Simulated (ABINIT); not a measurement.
**Electronic-structure run of TiAl (part 4 of 4)**

The same run, continued: TiAl (2 atoms in the cell); Kohn-Sham DFT of a periodic cell, PBEsol, JTH PAW PBE v2.0, no spin polarisation (ABINIT 10.8.3); cutoff 489.81 eV, 11×11×6 k-mesh, fermi-dirac of 0.05 eV. The structure derives from a Materials Project entry.

Geometry of the input (Å; fractional positions):
```
2.8673  0.0000  0.0000
-1.4336  2.4831  0.0000
0.0000  0.0000  4.6781
Ti 0.0000  0.0000  0.0000
Al 0.3333  0.6667  0.5000
```

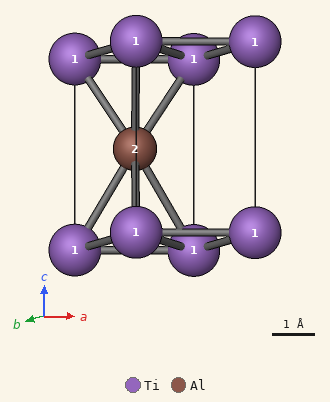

**Figure 1.** The structure (ball-and-stick view of the cell of the calculation, seen at an oblique angle; atoms are numbered from 1 in the order of the input). An atom can appear more than once, as a periodic image.

## What the program printed, continued
```
--- !ResultsGS
iteration_state: {dtset: 2, }
comment   : Summary of ground state results
lattice_vectors:
- [  5.4183403,   0.0000000,   0.0000000, ]
- [ -2.7091702,   4.6924204,   0.0000000, ]
- [  0.0000000,   0.0000000,   8.8402957, ]
lattice_lengths: [   5.41834,    5.41834,    8.84030, ]
lattice_angles: [ 90.000,  90.000, 120.000, ] # degrees, (23, 13, 12)
lattice_volume:   2.2476567E+02
convergence: {deltae:  0.000E+00, res2:  0.000E+00, residm:  9.977E-12, diffor:  0.000E+00, }
etotal    :  -6.07152276E+01
entropy   :   0.00000000E+00
fermie    :   2.87487435E-01
cartesian_stress_tensor: null
pressure_GPa: null
xred      :
- [  0.0000E+00,   0.0000E+00,   0.0000E+00, Ti]
- [  3.3333E-01,   6.6667E-01,   5.0000E-01, Al]
cartesian_forces: null
force_length_stats: {min: null, max: null, mean: null, }
...

 Integrated electronic density in atomic spheres:
 ------------------------------------------------
 Atom  Sphere_radius  Integrated_density
    1        2.30803         10.16936971
    2        1.90363          0.76059031

================================================================================

 ----iterations are completed or convergence reached----

 Mean square residual over all n,k,spin=   40.885E-13; max=  99.767E-13
 reduced coordinates (array xred) for    2 atoms
       0.000000000000      0.000000000000      0.000000000000
       0.333333333333      0.666666666667      0.500000000000

 cartesian coordinates (angstrom) at end:
    1      0.00000000000000     0.00000000000000     0.00000000000000
    2      0.00000000005292     1.65541462072830     2.33904149842171
 length scales=  1.000000000000  1.000000000000  1.000000000000 bohr
              =  0.529177210544  0.529177210544  0.529177210544 angstroms
 Eigenvalues (hartree) for nkpt=  56  k points:
 kpt#   1, nband= 18, wtk=  1.00000, kpt=  0.0000  0.0000  0.0000 (reduced coord)
  -1.77953   -0.91334   -0.89778   -0.89778   -0.03952    0.20331    0.22145    0.33504
   0.33504    0.38990    0.38990    0.43199    0.76334    0.76334    0.78771    0.78771
   0.80647    0.91554
 kpt#   2, nband= 18, wtk=  1.00000, kpt=  0.0556  0.0000  0.0000 (reduced coord)
  -1.77942   -0.91323   -0.89845   -0.89793   -0.03669    0.20642    0.22179    0.33229
   0.33737    0.38911    0.39051    0.43265    0.71458    0.73439    0.77914    0.82102
   0.84105    0.91716
 kpt#   3, nband= 18, wtk=  1.00000, kpt=  0.1111  0.0000  0.0000 (reduced coord)
  -1.77912   -0.91293   -0.90037   -0.89836   -0.02825    0.21539    0.22276    0.32474
   0.34420    0.38684    0.39246    0.43449    0.64659    0.70022    0.76025    0.85993
   0.86828    0.87770
 kpt#   4, nband= 18, wtk=  1.00000, kpt=  0.1667  0.0000  0.0000 (reduced coord)
  -1.77864   -0.91246   -0.90329   -0.89903   -0.01434    0.22422    0.22880    0.31436
   0.35511    0.38343    0.39602    0.43705    0.58042    0.66976    0.73953    0.80312
   0.90397    0.92131
 kpt#   5, nband= 18, wtk=  1.00000, kpt=  0.2222  0.0000  0.0000 (reduced coord)
  -1.77806   -0.91189   -0.90684   -0.89984    0.00483    0.22595    0.24334    0.30399
   0.36937    0.37932    0.40151    0.43908    0.52163    0.64330    0.71987    0.74956
   0.89797    0.91457
 kpt#   6, nband= 18, wtk=  1.00000, kpt=  0.2778  0.0000  0.0000 (reduced coord)
  -1.77744   -0.91128   -0.91057   -0.90070    0.02899    0.22773    0.25240    0.29641
   0.37506    0.38586    0.40909    0.43617    0.47985    0.62084    0.70109    0.70249
   0.85529    0.90783
 kpt#   7, nband= 18, wtk=  1.00000, kpt=  0.3333  0.0000  0.0000 (reduced coord)
  -1.77685   -0.91404   -0.91070   -0.90150    0.05777    0.22935    0.25075    0.28695
   0.37114    0.40298    0.41854    0.42544    0.46771    0.60236    0.65908    0.68797
   0.80218    0.89730
 kpt#   8, nband= 18, wtk=  1.00000, kpt=  0.3889  0.0000  0.0000 (reduced coord)
  -1.77637   -0.91684   -0.91023   -0.90216    0.09059    0.23063    0.23897    0.26789
   0.36801    0.41856    0.42602    0.42879    0.47121    0.58809    0.62521    0.67626
   0.75261    0.88380
 kpt#   9, nband= 18, wtk=  1.00000, kpt=  0.4444  0.0000  0.0000 (reduced coord)
  -1.77606   -0.91865   -0.90992   -0.90258    0.12609    0.21124    0.23144    0.25490
   0.36599    0.42983    0.43409    0.43749    0.47970    0.57872    0.60223    0.66678
   0.71678    0.86852
 kpt#  10, nband= 18, wtk=  1.00000, kpt=  0.5000  0.0000  0.0000 (reduced coord)
  -1.77595   -0.91928   -0.90981   -0.90273    0.15246    0.18536    0.23172    0.25170
   0.36529    0.43402    0.43769    0.44107    0.48492    0.57538    0.59387    0.66188
   0.70411    0.86487
 kpt#  11, nband= 18, wtk=  1.00000, kpt=  0.4667  0.0667  0.0000 (reduced coord)
  -1.77591   -0.91898   -0.90978   -0.90334    0.15543    0.18736    0.23364    0.25374
   0.35666    0.42031    0.43847    0.45059    0.49665    0.54431    0.59443    0.67506
   0.73165    0.80920
 kpt#  12, nband= 18, wtk=  1.00000, kpt=  0.4333  0.1333  0.0000 (reduced coord)
  -1.77581   -0.91810   -0.90967   -0.90503    0.16417    0.19319    0.23931    0.25858
   0.33817    0.39928    0.43439    0.47189    0.47938    0.53966    0.59594    0.68009
   0.75026    0.79796
 kpt#  13, nband= 18, wtk=  1.00000, kpt=  0.4000  0.2000  0.0000 (reduced coord)
  -1.77567   -0.91671   -0.90954   -0.90750    0.17822    0.20233    0.24841    0.26137
   0.31767    0.37937    0.41741    0.44963    0.49726    0.57274    0.59757    0.68170
   0.69844    0.79302
 kpt#  14, nband= 18, wtk=  1.00000, kpt=  0.3667  0.2667  0.0000 (reduced coord)
  -1.77555   -0.91489   -0.91024   -0.90942    0.19678    0.21383    0.25175    0.25999
   0.29879    0.36393    0.39611    0.44161    0.52248    0.59599    0.61072    0.65971
   0.67954    0.74291
 kpt#  15, nband= 18, wtk=  1.00000, kpt=  0.3333  0.3333  0.0000 (reduced coord)
  -1.77550   -0.91283   -0.91270   -0.90937    0.21538    0.22517    0.22773    0.26841
   0.28793    0.35893    0.38973    0.43952    0.53688    0.58995    0.64390    0.64616
   0.66140    0.72212
 kpt#  16, nband= 18, wtk=  1.00000, kpt=  0.3030  0.3030  0.0000 (reduced coord)
  -1.77555   -0.91445   -0.91068   -0.90943    0.18558    0.23685    0.24322    0.26132
   0.29691    0.36122    0.39347    0.44149    0.52298    0.60067    0.60906    0.65392
   0.69205    0.73196
 kpt#  17, nband= 18, wtk=  1.00000, kpt=  0.2727  0.2727  0.0000 (reduced coord)
  -1.77573   -0.91527   -0.90960   -0.90854    0.14798    0.24717    0.25122    0.26421
   0.31225    0.36537    0.40437    0.44709    0.49691    0.56571    0.62136    0.67367
   0.73059    0.75521
 kpt#  18, nband= 18, wtk=  1.00000, kpt=  0.2424  0.2424  0.0000 (reduced coord)
  -1.77604   -0.91508   -0.90990   -0.90646    0.11159    0.24276    0.25669    0.27950
   0.32833    0.37129    0.42302    0.45487    0.47083    0.52661    0.64366    0.70274
   0.76912    0.78870
 kpt#  19, nband= 18, wtk=  1.00000, kpt=  0.2121  0.2121  0.0000 (reduced coord)
  -1.77648   -0.91385   -0.91033   -0.90451    0.07799    0.23633    0.26589    0.28342
   0.34360    0.38141    0.44406    0.44779    0.46604    0.49890    0.66822    0.73843
   0.80614    0.82872
 kpt#  20, nband= 18, wtk=  1.00000, kpt=  0.1818  0.1818  0.0000 (reduced coord)
  -1.77701   -0.91169   -0.91086   -0.90275    0.04795    0.23165    0.26975    0.28228
   0.35708    0.38787    0.42873    0.44867    0.48596    0.50382    0.69704    0.77844
   0.83532    0.86056
 kpt#  21, nband= 18, wtk=  1.00000, kpt=  0.1515  0.1515  0.0000 (reduced coord)
  -1.77760   -0.91144   -0.90887   -0.90124    0.02191    0.22830    0.25795    0.29161
   0.36819    0.38098    0.41395    0.44337    0.51723    0.53831    0.73141    0.82092
   0.84066    0.85781
 kpt#  22, nband= 18, wtk=  1.00000, kpt=  0.1212  0.1212  0.0000 (reduced coord)
  -1.77819   -0.91202   -0.90572   -0.89999    0.00017    0.22586    0.24201    0.30360
   0.36698    0.37675    0.40334    0.43970    0.56061    0.58114    0.77177    0.82658
   0.84720    0.86352
 kpt#  23, nband= 18, wtk=  1.00000, kpt=  0.0909  0.0909  0.0000 (reduced coord)
  -1.77873   -0.91255   -0.90265   -0.89901   -0.01702    0.22401    0.22664    0.31546
   0.35353    0.38288    0.39641    0.43672    0.61181    0.62807    0.81075    0.81780
   0.83552    0.90237
 kpt#  24, nband= 18, wtk=  1.00000, kpt=  0.0606  0.0606  0.0000 (reduced coord)
  -1.77916   -0.91297   -0.90008   -0.89832   -0.02946    0.21416    0.22263    0.32563
   0.34334    0.38692    0.39240    0.43425    0.66754    0.67759    0.79780    0.82393
   0.86817    0.88963
 kpt#  25, nband= 18, wtk=  1.00000, kpt=  0.0303  0.0303  0.0000 (reduced coord)
  -1.77944   -0.91325   -0.89837   -0.89791   -0.03700    0.20609    0.22176    0.33257
   0.33713    0.38917    0.39046    0.43258    0.72359    0.72792    0.78947    0.80895
   0.84204    0.92084
 kpt#  26, nband= 18, wtk=  1.00000, kpt=  0.0000  0.0000  0.0000 (reduced coord)
  -1.77953   -0.91334   -0.89778   -0.89778   -0.03952    0.20331    0.22145    0.33504
   0.33504    0.38990    0.38990    0.43199    0.76334    0.76334    0.78771    0.78771
   0.80647    0.91554
 kpt#  27, nband= 18, wtk=  1.00000, kpt=  0.0000  0.0000  0.1000 (reduced coord)
  -1.77953   -0.91336   -0.89778   -0.89778   -0.03721    0.18204    0.23783    0.33509
   0.33509    0.38963    0.38963    0.43980    0.76613    0.76613    0.78591    0.78591
   0.80344    0.87916
 kpt#  28, nband= 18, wtk=  1.00000, kpt=  0.0000  0.0000  0.2000 (reduced coord)
  -1.77953   -0.91340   -0.89778   -0.89778   -0.03060    0.15236    0.25429    0.33521
   0.33521    0.38894    0.38894    0.46154    0.77379    0.77379    0.78159    0.78159
   0.78490    0.85115
 kpt#  29, nband= 18, wtk=  1.00000, kpt=  0.0000  0.0000  0.3000 (reduced coord)
  -1.77953   -0.91345   -0.89778   -0.89778   -0.02088    0.12433    0.26480    0.33536
   0.33536    0.38810    0.38810    0.49226    0.74647    0.77605    0.77605    0.78507
   0.78507    0.84796
 kpt#  30, nband= 18, wtk=  1.00000, kpt=  0.0000  0.0000  0.4000 (reduced coord)
  -1.77953   -0.91349   -0.89778   -0.89778   -0.01093    0.10279    0.27042    0.33548
   0.33548    0.38742    0.38742    0.52319    0.70845    0.77236    0.77236    0.79498
   0.79498    0.85411
 kpt#  31, nband= 18, wtk=  1.00000, kpt=  0.0000  0.0000  0.5000 (reduced coord)
  -1.77953   -0.91351   -0.89777   -0.89777   -0.00629    0.09420    0.27217    0.33552
   0.33552    0.38717    0.38717    0.53803    0.69113    0.77097    0.77097    0.79921
   0.79921    0.85842
 kpt#  32, nband= 18, wtk=  1.00000, kpt=  0.0556  0.0000  0.5000 (reduced coord)
  -1.77942   -0.91340   -0.89844   -0.89793   -0.00390    0.09743    0.27401    0.33294
   0.33786    0.38236    0.38622    0.54408    0.69114    0.72955    0.74800    0.79788
   0.82733    0.85103
 kpt#  33, nband= 18, wtk=  1.00000, kpt=  0.1111  0.0000  0.5000 (reduced coord)
  -1.77911   -0.91309   -0.90036   -0.89836    0.00326    0.10691    0.27921    0.32596
   0.34474    0.36985    0.38353    0.55906    0.66635    0.69110    0.71976    0.77843
   0.82095    0.87096
 kpt#  34, nband= 18, wtk=  1.00000, kpt=  0.1667  0.0000  0.5000 (reduced coord)
  -1.77864   -0.91261   -0.90328   -0.89903    0.01512    0.12212    0.28647    0.31709
   0.35287    0.35573    0.37947    0.56832    0.61511    0.69056    0.69543    0.75503
   0.77115    0.86889
 kpt#  35, nband= 18, wtk=  1.00000, kpt=  0.2222  0.0000  0.5000 (reduced coord)
  -1.77806   -0.91202   -0.90683   -0.89984    0.03157    0.14209    0.29055    0.31281
   0.33311    0.37007    0.37459    0.53031    0.61673    0.67532    0.68534    0.72036
   0.73728    0.83534
 kpt#  36, nband= 18, wtk=  1.00000, kpt=  0.2778  0.0000  0.5000 (reduced coord)
  -1.77744   -0.91139   -0.91056   -0.90070    0.05240    0.16525    0.28587    0.31050
   0.31952    0.36952    0.38662    0.48232    0.62905    0.65026    0.65928    0.70162
   0.73383    0.80471
 kpt#  37, nband= 18, wtk=  1.00000, kpt=  0.3333  0.0000  0.5000 (reduced coord)
  -1.77685   -0.91402   -0.91080   -0.90150    0.07729    0.18883    0.28116    0.28395
   0.32888    0.36488    0.40371    0.44329    0.60331    0.63065    0.64706    0.70110
   0.74977    0.77796
 kpt#  38, nband= 18, wtk=  1.00000, kpt=  0.3889  0.0000  0.5000 (reduced coord)
  -1.77637   -0.91682   -0.91032   -0.90216    0.10556    0.20800    0.25312    0.28368
   0.33406    0.36117    0.41626    0.41908    0.56409    0.62567    0.63849    0.70294
   0.75653    0.77886
 kpt#  39, nband= 18, wtk=  1.00000, kpt=  0.4444  0.0000  0.5000 (reduced coord)
  -1.77606   -0.91863   -0.91000   -0.90258    0.13529    0.21817    0.22075    0.29613
   0.33098    0.35878    0.40104    0.43003    0.53824    0.62074    0.63340    0.70500
   0.74232    0.81169
 kpt#  40, nband= 18, wtk=  1.00000, kpt=  0.5000  0.0000  0.5000 (reduced coord)
  -1.77595   -0.91926   -0.90989   -0.90273    0.15433    0.20057    0.22080    0.30811
   0.32349    0.35796    0.39620    0.43404    0.52927    0.61884    0.63171    0.70592
   0.73727    0.83133
 kpt#  41, nband= 18, wtk=  1.00000, kpt=  0.4667  0.0667  0.5000 (reduced coord)
  -1.77591   -0.91896   -0.90985   -0.90333    0.15690    0.20250    0.22424    0.30621
   0.32430    0.35197    0.39728    0.43696    0.52858    0.56885    0.68524    0.70144
   0.72092    0.84003
 kpt#  42, nband= 18, wtk=  1.00000, kpt=  0.4333  0.1333  0.5000 (reduced coord)
  -1.77581   -0.91808   -0.90975   -0.90503    0.16455    0.20807    0.23392    0.30101
   0.32675    0.33477    0.40028    0.44544    0.52042    0.52672    0.65558    0.72960
   0.74353    0.86281
 kpt#  43, nband= 18, wtk=  1.00000, kpt=  0.4000  0.2000  0.5000 (reduced coord)
  -1.77567   -0.91669   -0.90962   -0.90749    0.17716    0.21643    0.24763    0.29430
   0.30866    0.33019    0.40438    0.45877    0.48274    0.52427    0.60273    0.75162
   0.79623    0.88375
 kpt#  44, nband= 18, wtk=  1.00000, kpt=  0.3667  0.2667  0.5000 (reduced coord)
  -1.77555   -0.91488   -0.91024   -0.90950    0.19446    0.22432    0.26062    0.27906
   0.28906    0.33316    0.40779    0.45899    0.47585    0.52143    0.55814    0.78046
   0.83942    0.85461
 kpt#  45, nband= 18, wtk=  1.00000, kpt=  0.3333  0.3333  0.5000 (reduced coord)
  -1.77550   -0.91281   -0.91269   -0.90944    0.21518    0.21696    0.26396    0.26555
   0.28820    0.33419    0.40852    0.45143    0.48917    0.51514    0.53960    0.80666
   0.82702    0.85957
 kpt#  46, nband= 18, wtk=  1.00000, kpt=  0.3030  0.3030  0.5000 (reduced coord)
  -1.77555   -0.91444   -0.91067   -0.90950    0.18793    0.23880    0.26303    0.27085
   0.28566    0.33375    0.40991    0.45587    0.47640    0.52910    0.54874    0.78241
   0.84087    0.85364
 kpt#  47, nband= 18, wtk=  1.00000, kpt=  0.2727  0.2727  0.5000 (reduced coord)
  -1.77573   -0.91526   -0.90968   -0.90854    0.15554    0.25468    0.26338    0.27876
   0.28275    0.33246    0.41730    0.45894    0.46649    0.55355    0.57161    0.75431
   0.80299    0.90190
 kpt#  48, nband= 18, wtk=  1.00000, kpt=  0.2424  0.2424  0.5000 (reduced coord)
  -1.77604   -0.91506   -0.90999   -0.90646    0.12399    0.23594    0.27642    0.28685
   0.29682    0.32902    0.43302    0.44206    0.48166    0.58253    0.60433    0.73234
   0.76314    0.90025
 kpt#  49, nband= 18, wtk=  1.00000, kpt=  0.2121  0.2121  0.5000 (reduced coord)
  -1.77648   -0.91383   -0.91042   -0.90451    0.09483    0.21090    0.27965    0.30236
   0.31782    0.32279    0.42414    0.45696    0.50173    0.61569    0.64381    0.71785
   0.72510    0.89144
 kpt#  50, nband= 18, wtk=  1.00000, kpt=  0.1818  0.1818  0.5000 (reduced coord)
  -1.77701   -0.91168   -0.91096   -0.90275    0.06879    0.18465    0.28644    0.31434
   0.31485    0.33944    0.40501    0.48802    0.52761    0.65097    0.68832    0.69003
   0.71123    0.87585
 kpt#  51, nband= 18, wtk=  1.00000, kpt=  0.1515  0.1515  0.5000 (reduced coord)
  -1.77760   -0.91155   -0.90886   -0.90123    0.04627    0.15973    0.29566    0.30473
   0.32803    0.35704    0.38595    0.52481    0.55915    0.65965    0.68020    0.71804
   0.73673    0.85782
 kpt#  52, nband= 18, wtk=  1.00000, kpt=  0.1212  0.1212  0.5000 (reduced coord)
  -1.77819   -0.91215   -0.90571   -0.89998    0.02756    0.13761    0.29478    0.30646
   0.34240    0.36861    0.36981    0.56208    0.59312    0.64161    0.68948    0.74947
   0.78792    0.83935
 kpt#  53, nband= 18, wtk=  1.00000, kpt=  0.0909  0.0909  0.5000 (reduced coord)
  -1.77873   -0.91269   -0.90264   -0.89901    0.01284    0.11929    0.28580    0.31726
   0.35434    0.35749    0.37831    0.57195    0.63212    0.65944    0.69090    0.79019
   0.82518    0.84090
 kpt#  54, nband= 18, wtk=  1.00000, kpt=  0.0606  0.0606  0.5000 (reduced coord)
  -1.77916   -0.91313   -0.90008   -0.89832    0.00224    0.10557    0.27854    0.32670
   0.34391    0.37185    0.38352    0.55731    0.68340    0.69113    0.70040    0.81425
   0.82803    0.83984
 kpt#  55, nband= 18, wtk=  1.00000, kpt=  0.0303  0.0303  0.5000 (reduced coord)
  -1.77943   -0.91341   -0.89837   -0.89791   -0.00416    0.09708    0.27381    0.33320
   0.33762    0.38288    0.38630    0.54346    0.69114    0.73658    0.74377    0.80594
   0.81957    0.85199
 kpt#  56, nband= 18, wtk=  1.00000, kpt=  0.0000  0.0000  0.5000 (reduced coord)
  -1.77953   -0.91351   -0.89777   -0.89777   -0.00629    0.09420    0.27217    0.33552
   0.33552    0.38717    0.38717    0.53803    0.69113    0.77097    0.77097    0.79921
   0.79921    0.85842

== END DATASET(S) ==============================================================
================================================================================

 -outvars: echo values of variables after computation  --------
            acell      1.0000000000E+00  1.0000000000E+00  1.0000000000E+00 Bohr
           etotal1    -6.0715227563E+01
            fcart1    -1.5529693196E-30  8.9660725477E-31 -0.0000000000E+00
                       1.5529693196E-30 -8.9660725477E-31 -0.0000000000E+00
            rprim      5.4183403473E+00  0.0000000000E+00  0.0000000000E+00
                      -2.7091701735E+00  4.6924203870E+00  0.0000000000E+00
                       0.0000000000E+00  0.0000000000E+00  8.8402956583E+00
           strten1     7.0602310364E-05  7.0602310677E-05  1.2165398247E-04
                       0.0000000000E+00  0.0000000000E+00 -2.0958006745E-13
           xangst      0.0000000000E+00  0.0000000000E+00  0.0000000000E+00
                       5.2917711545E-11  1.6554146207E+00  2.3390414984E+00
             xred      0.0000000000E+00  0.0000000000E+00  0.0000000000E+00
                       3.3333333333E-01  6.6666666667E-01  5.0000000000E-01
 Calculation completed.
```

## Key numbers

```csv
quantity,value
outcome,converged
space group (tolerance 0.01 Å),P-6m2 (187)
electrons treated,15
free energy,−1652.1455 eV
Fermi energy,7.823 eV
gap on the k-point mesh,none (metallic)
pressure,−2.58 GPa
largest force (length of the vector),under 0.001 eV/Å
hardware,"1 thread of Arm Neoverse V1, 24 GiB of memory available, shared host"
wall time,37 s
peak memory,0.11 GiB
```
